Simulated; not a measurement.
## SiC: 6 runs along one coordinate

System: SiC (P2₁, 4 atoms in the cell).
Method: DFT r2SCAN, scalar-relativistic, plane waves, PAW, no spin polarisation.

The 6 runs differ only in the geometry, by a shift of atoms along one path in a fixed cell. The shift s is measured from run 4: Si2 moves along the Cartesian direction (0.71, 0.71, 0.00), and Si1, C3 and C4 with it in fixed proportion. The structure derives from an entry of the Crystallography Open Database.

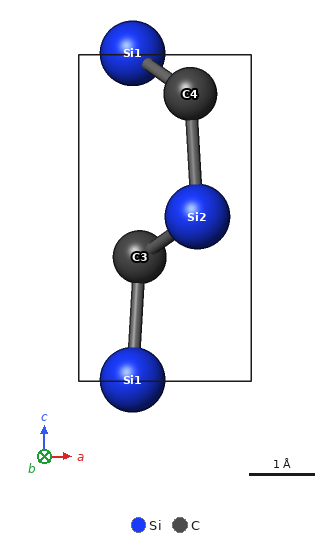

Figure 1. The structure of run 4 (ball-and-stick view of the cell of the calculation, along the b axis; atoms are numbered from 1 in the order of the input). An atom can appear more than once, as a periodic image.

### Input of run 4
```yaml
crystal:
  lattice:
    - [3.0751950076, 0.0, 0.0]
    - [-1.5375975038, 2.6631969982, 0.0]
    - [0.0, 0.0, 5.0481668526]
  atoms:
    - { symbol: Si, position: [0.3115716876, 0.6507360363, 0.0046028828] }
    - { symbol: Si, position: [0.6884283124, 0.3492639637, 0.5046028828] }
    - { symbol: C, position: [0.3529668332, 0.6810393861, 0.3803971172] }
    - { symbol: C, position: [0.6470331668, 0.3189606139, 0.8803971172] }
basis:
  ecutwfc: 500
kpoints:
  mp_grid: { grid: [12, 12, 6] }
hamiltonian:
  xc: r2scan
scf:
  occupations: { method: gaussian, width: 0.05 }
output:
  forces: true
  stress: true
  eigenvalues: true
```

Command:
```bash
dft run input.yaml --threads 2 --pin off --max-ram 5120MiB --backend cpu --events-out ev --progress --plain --runs-dir out
```

Run 5 differs from it as follows:
```diff
-    - { symbol: Si, position: [0.3115716876, 0.6507360363, 0.0046028828] }
-    - { symbol: Si, position: [0.6884283124, 0.3492639637, 0.5046028828] }
-    - { symbol: C, position: [0.3529668332, 0.6810393861, 0.3803971172] }
-    - { symbol: C, position: [0.6470331668, 0.3189606139, 0.8803971172] }
+    - { symbol: Si, position: [0.3006908647, 0.6427707212, 0.0046028828] }
+    - { symbol: Si, position: [0.6993091353, 0.3572292788, 0.5046028828] }
+    - { symbol: C, position: [0.3627835831, 0.6882257458, 0.3803971172] }
+    - { symbol: C, position: [0.6372164169, 0.3117742542, 0.8803971172] }
```

### Results, with one run withheld

```tsv
run	shift s of Si2 (Å)	free energy per atom, from the lowest run given (meV)	pressure (GPa)	gap on the mesh (eV)	force along the path (eV/Å)
1	−0.1800	33.86	−0.38	2.40	2.393
2	−0.1500	18.12	−0.21	2.46	1.804
3	−0.0900	0.00	0.00	2.59	0.608
4	0.0000	6.98	−0.08	2.51	−1.240
5	0.0300	?	?	?	?
6	0.0450	26.25	−0.27	2.38	−2.189
```

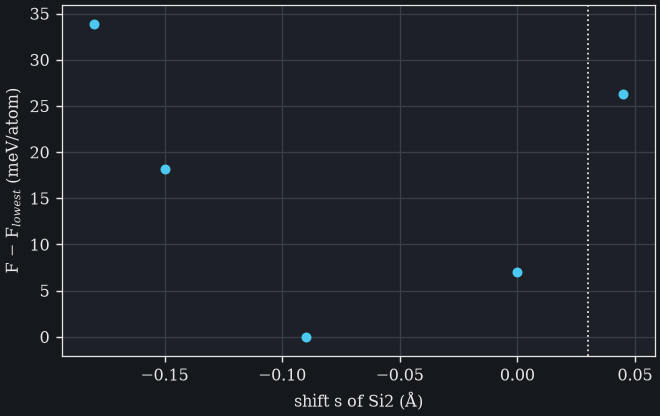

Figure 2. Free energy per atom of the runs given; the dotted line marks run 5.

Fit the runs given and predict run 5.

A cubic polynomial in the coordinate, fitted to the 5 runs given, misses them by under 0.01 meV per atom. With x = s + 0.0750, it reads F = −1.7148 − 76.165 x + 2536.4 x² + 335.34 x³ (meV per atom). At run 5 it gives 18.64 meV per atom, and the run itself gives 18.64. The slope of the fit gives a force −dF/ds of −1.870 eV/Å along the path (summed over the atoms that move), and the printed forces give −1.871 eV/Å. The fit has its minimum at s = −0.0600 Å. The gap on the mesh lies between 2.38 eV (run 6) and 2.59 eV (run 3); run 5 has 2.42 eV. These are gaps of this functional on this mesh, which can miss the band edges; they aren't the measured gap.

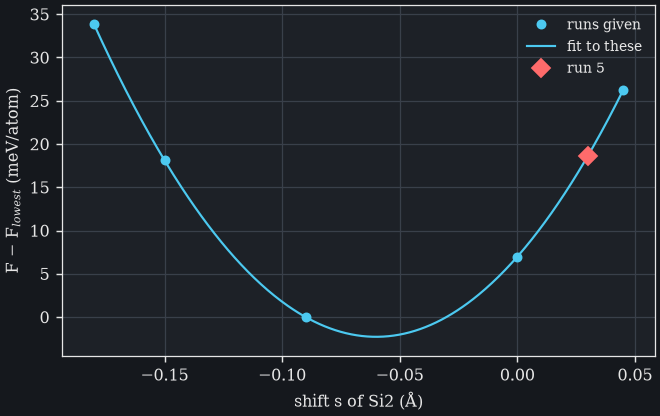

Figure 3. The fit and the withheld run.

### Output, shortened to warnings, some set-up lines, iterations and results (run 5)
```
Basis set: ecut = 500 eV, 1099 PW (Γ), exchange–correlation on 96×96×160 points (64 copies of the dense FFT grid, shifted against one another)
Symmetry: 2 space group operations
k-points: 296 of 864 (time reversal used)
Initial density: superposition of atomic densities (neutral atoms: chi_scale 0, normalization atom), corrected by the library's trained network
[...]
SCF iter   1: F=—  HF=-1782.478176 eV  |F-HF|=—  |Δ(HF+E_count)|=         —  Δρ=5.98e-3  dr2=9.65e-3  dr2_τ=3.87e-1  ethr=1.77e-3  ⟨swp⟩=5.2  Hψ=23571  notcnv=0
SCF iter   2: F=—  HF=-1782.568147 eV  |F-HF|=—  |Δ(HF+E_count)|=   9.00e-2  Δρ=4.07e-3  dr2=3.65e-3  dr2_τ=6.74e-5  ethr=6.03e-5  ⟨swp⟩=2.0  Hψ=9475  notcnv=0
SCF iter   3: F=—  HF=-1782.568090 eV  |F-HF|=—  |Δ(HF+E_count)|=   5.66e-5  Δρ=1.12e-3  dr2=4.60e-4  dr2_τ=9.94e-6  ethr=2.28e-5  ⟨swp⟩=2.2  Hψ=6637  notcnv=0
SCF iter   4: F=—  HF=-1782.568138 eV  |F-HF|=—  |Δ(HF+E_count)|=   4.82e-5  Δρ=1.71e-4  dr2=8.48e-6  dr2_τ=2.35e-6  ethr=2.88e-6  ⟨swp⟩=2.0  Hψ=5773  notcnv=0
SCF iter   5: F=—  HF=-1782.568137 eV  |F-HF|=—  |Δ(HF+E_count)|=   1.45e-6  Δρ=6.15e-5  dr2=1.01e-6  dr2_τ=4.25e-8  ethr=5.30e-8  ⟨swp⟩=2.0  Hψ=5823  notcnv=0
SCF iter   6: F=-1782.568137 eV  HF=-1782.568137 eV  |F-HF|=1.35e-8  |Δ(HF+E_count)|=   3.67e-7  Δρ=1.75e-5  dr2=7.87e-8  dr2_τ=1.38e-9  ethr=6.25e-10  ⟨swp⟩=3.0  Hψ=14986  …
SCF 1 converged in 6 iterations: F = -1782.568137 eV  dr2 = 7.87e-8
SCF converged after 6 iterations
Free energy (F): -1782.568137 eV
Harris-Foulkes:  -1782.568137 eV  (|F-HF|=1.35e-8)
Internal energy: -1782.568137 eV  (E = F + TS)
E sigma→0 (E₀):  -1782.568137 eV
Fermi energy:    10.918623 eV
--- Per-component energies (eV) ---
  E_band       = 51.364022
  E_kinetic    = 272.010406
  E_local      = -208.032214  (includes V_loc(G=0)·N_el)
  E_nonlocal   = 100.658872
  E_hartree    = 65.553084
  E_xc         = -202.712543
  E_vxc        = -237.282832  (∫ρ·V_xc dr)
  E_paw        = -1240.539730  (= ΣΔE_a)
  E_vpaw       = -18.238492  (= ΣTr[D̂ρ^β])
  E_aug_tail   = 0.000016  (compensation charges beyond the density's cutoff)
  E_vtau       = 11.140139  (kinetic-family band-sum trace: ∫τ·v_τ [+ j·A + Jᵃ·Aᵃ] dr)
  E_ewald      = -569.303615
  E_core_change = -0.202413  (= ΣΔE_core)
  E_smearing   = -0.000000  (= −TS)
  E_closure    = -0.000000  (closes the sum)
  Σ components = -1782.568137   (vs F -1782.568137, Δ=0.00e0)
--- Forces (eV/Å), atoms counted from 1 ---
  atom   1  Si     0.50855039     0.47874001     0.03373019
  atom   2  Si    -0.50855039    -0.47874001     0.03373019
  atom   3  C     -0.18305483    -0.18902575    -0.03375564
  atom   4  C      0.18305483     0.18902575    -0.03375564
  max |Σ_I F_I| component: 5.09e-5 eV/Å
--- Stress (GPa, compression-positive) ---
       -0.760269      -0.966901       0.000000
       -0.966906       0.255211       0.000000
        0.000000       0.000000      -0.090022
  P = ⅓ Tr σ = -0.1984 GPa (-1.984 kbar)
```

Cost: 6 timed runs behind this (r2SCAN single point; inputs of 4 atoms) took 10 to 14 s of wall time each (median 13 s), on 2 threads of virtual AMD Turin (Zen 5). The hosts were shared with other jobs. The program was a development build.
